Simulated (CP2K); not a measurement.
## A series of single points on InP

System: InP (Fm-3m, 2 atoms in the cell).
Method: Kohn-Sham DFT of a periodic cell, PBE, GTH-PBE with UZH-TZVP basis, no spin polarisation (CP2K 2026.2).

The 6 runs differ only in the geometry, by an even scaling of the cell at fixed fractional positions. The structure derives from a Materials Project entry.

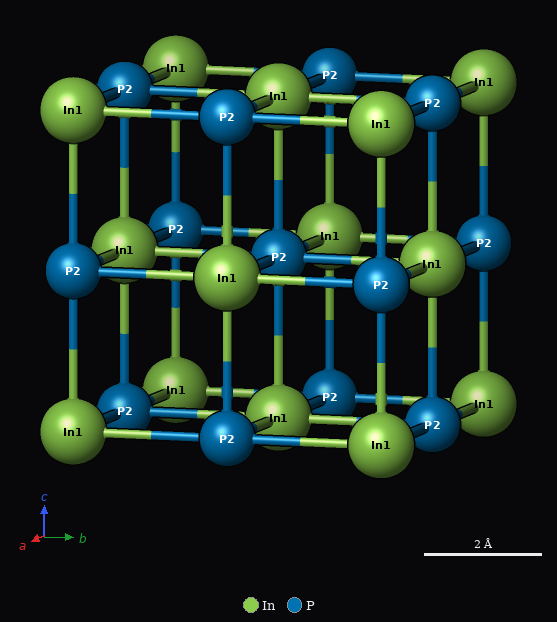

Figure 1. The structure of run 4 (ball-and-stick view of the cell 4 times as large as that of the calculation, set on its symmetry axes, seen slightly off an axis; atoms are numbered from 1 in the order of the input).

**Input of run 4**
```
&GLOBAL
  PROJECT inp_eos
  RUN_TYPE ENERGY_FORCE
  PRINT_LEVEL LOW
&END GLOBAL
&FORCE_EVAL
  METHOD QS
  STRESS_TENSOR ANALYTICAL
  &DFT
    BASIS_SET_FILE_NAME BASIS_MOLOPT_UZH
    POTENTIAL_FILE_NAME POTENTIAL_UZH
    WFN_RESTART_FILE_NAME previous-RESTART.kp
    &MGRID
      CUTOFF 450
      REL_CUTOFF 60
      NGRIDS 4
    &END MGRID
    &QS
      METHOD GPW
      EPS_DEFAULT 1.0E-10
    &END QS
    &KPOINTS
      SCHEME MONKHORST-PACK 8 8 8
      GAMMA_CENTERED T
      SYMMETRY T
      SYMMETRY_BACKEND SPGLIB
    &END KPOINTS
    &SCF
      SCF_GUESS RESTART
      EPS_SCF 1.0E-6
      MAX_SCF 100
      ADDED_MOS 10
      CHOLESKY OFF
      EPS_EIGVAL 1.0E-7
      &DIAGONALIZATION ON
        ALGORITHM STANDARD
      &END DIAGONALIZATION
      &MIXING ON
        METHOD BROYDEN_MIXING
        ALPHA 0.4
        BETA 1.5
        NBUFFER 8
      &END MIXING
      &SMEAR ON
        METHOD FERMI_DIRAC
        ELECTRONIC_TEMPERATURE [K] 580.226
      &END SMEAR
    &END SCF
    &XC
      &XC_FUNCTIONAL
        &GGA_X_PBE
        &END GGA_X_PBE
        &GGA_C_PBE
        &END GGA_C_PBE
      &END XC_FUNCTIONAL
    &END XC
    &PRINT
      &KPOINTS ON
      &END KPOINTS
      &MULLIKEN ON
      &END MULLIKEN
      &MO ON
        ENERGIES T
        OCCUPATION_NUMBERS T
        &EACH
          QS_SCF 0
        &END EACH
        ADD_LAST NUMERIC
      &END MO
    &END PRINT
  &END DFT
  &SUBSYS
    &CELL
      A 3.9416552883 0.0000000000 0.0000000000
      B 1.9708276441 3.4135736125 0.0000000000
      C 1.9708276441 1.1378578709 3.2183480660
      PERIODIC XYZ
    &END CELL
    &COORD
      SCALED
      In  0.0000000000 0.0000000000 0.0000000000
      P   0.5000000000 0.5000000000 0.5000000000
    &END COORD
    &KIND In
      BASIS_SET TZVP-MOLOPT-PBE-GTH-q13
      POTENTIAL GTH-PBE-q13
    &END KIND
    &KIND P
      BASIS_SET TZVP-MOLOPT-PBE-GTH-q5
      POTENTIAL GTH-PBE-q5
    &END KIND
    &PRINT
      &ATOMIC_COORDINATES ON
      &END ATOMIC_COORDINATES
      &CELL ON
      &END CELL
      &SYMMETRY ON
      &END SYMMETRY
    &END PRINT
  &END SUBSYS
  &PRINT
    &FORCES ON
    &END FORCES
    &STRESS_TENSOR ON
    &END STRESS_TENSOR
  &END PRINT
&END FORCE_EVAL
```

Command:
```bash
OMP_NUM_THREADS=1 cp2k.psmp -i inp_eos.inp -o inp_eos.out
```

Lattice vectors (Å) and fractional positions of run 4:
```
   3.941655    0.000000    0.000000
   1.970828    3.413574    0.000000
   1.970828    1.137858    3.218348
In  0.000000  0.000000  0.000000
P   0.500000  0.500000  0.500000
```

Run 2 differs from it as follows:
```diff
-      A 3.9416552883 0.0000000000 0.0000000000
-      B 1.9708276441 3.4135736125 0.0000000000
-      C 1.9708276441 1.1378578709 3.2183480660
+      A 3.8628009372 0.0000000000 0.0000000000
+      B 1.9314004686 3.3452837413 0.0000000000
+      C 1.9314004686 1.1150945805 3.1539637580
```

**Results, with one run withheld**

```csv
run,volume per atom (Å³),"free energy per atom, from the lowest run given (meV)",pressure (GPa)
1,19.953,24.42,6.01
2,20.378,?,?
3,20.803,3.13,2.17
4,21.652,0.00,−0.87
5,22.076,4.02,−2.13
6,22.501,11.12,−3.21
```

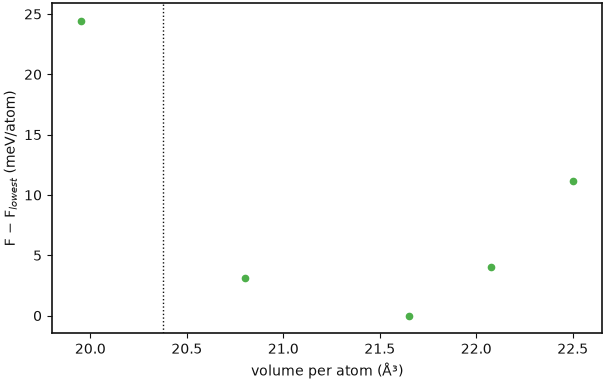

Figure 2. Free energy per atom of the runs given; the dotted line marks run 2.

What should run 2 give?

A cubic polynomial in V^(−2/3) (the Birch–Murnaghan form), fitted to the 5 runs given, misses them by at most 0.02 meV per atom. With x = V^(−2/3) − 0.12988 Å⁻², it reads F = −0.6985 + 122 x + 6.4779e+05 x² + 2.8821e+06 x³ (meV per atom). At run 2 it gives 11.21 meV per atom, and the run itself gives 11.23. The slope of the fit gives a pressure −dF/dV of 3.97 GPa there, and the run prints 3.98 GPa. The fit has its minimum at 21.387 Å³ per atom, where V d²F/dV² gives 72.6 GPa: the bulk modulus at this level, since symmetry fixes the shape and the positions.

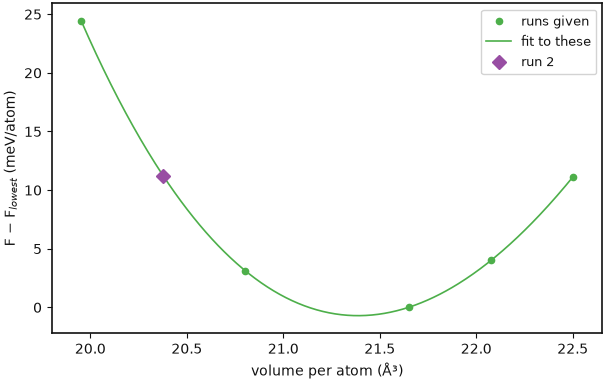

Figure 3. The fit and the withheld run.

**Some lines of the output (run 2)**
```
[...]
 CELL_REF| Volume [angstrom^3]:                                        40.756041
                        Smear method:                                FERMI_DIRAC
  Step     Update method      Time    Convergence         Total energy    Change
  Fermi energy:                                                 0.26508102888625
  Total energy:                                               -62.90915779757832
  Total energy (extrapolated to T->0):                        -62.90895299360481
 MO| E(Fermi):            0.265081 a.u.          7.213222 eV
 MO| Band gap:            0.071054 a.u.          1.933491 eV
 MO| Band gap:            0.022533 a.u.          0.613158 eV
 MO| Band gap:            0.048808 a.u.          1.328143 eV
 MO| Band gap:            0.071745 a.u.          1.952277 eV
 MO| Band gap:            0.117351 a.u.          3.193281 eV
 MO| Band gap:            0.158555 a.u.          4.314511 eV
 MO| Band gap:            0.166513 a.u.          4.531042 eV
```

Timing: 6 timed runs behind this (PBE single point; inputs of 2 atoms) took 92 s to 2.2 min of wall time each (median 1.8 min), on one thread of Arm Neoverse N1. The hosts were shared with other jobs.
